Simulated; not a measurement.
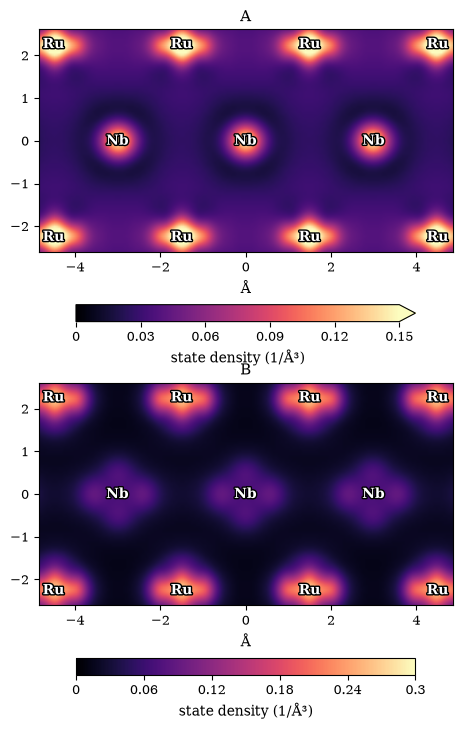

NbRu: densities of the states in two energy windows, on the (101̄) plane of the conventional cell.

Space group P4/mmm; the calculation finds a residual pressure of about 5 GPa at this fixed cell.

Theory: DFT PBEsol, scalar-relativistic, plane waves, PAW.

Core electrons are frozen (PAW), so the fields are smoothed inside the atomic spheres.

The windows, about the Fermi level, are −7.5 to −5.0 eV and −1.2 to 0.0 eV. Which panel shows which?

Answer. Panel A: −7.5 to −5.0 eV, the lower third of the occupied valence band, mainly Ru 4d (35 %), Nb 4d (30 %) and Nb 5s (20 %).
Panel B: −1.2 to 0.0 eV, the filled states just under the Fermi level, mainly Ru 4d (50 %) and Nb 4d (45 %).
The characters are Löwdin shares on a minimal set of atomic orbitals.

Cost of the run: 11 s on 1 thread of Arm Neoverse N1, on a shared host, peak memory 0.39 GiB.
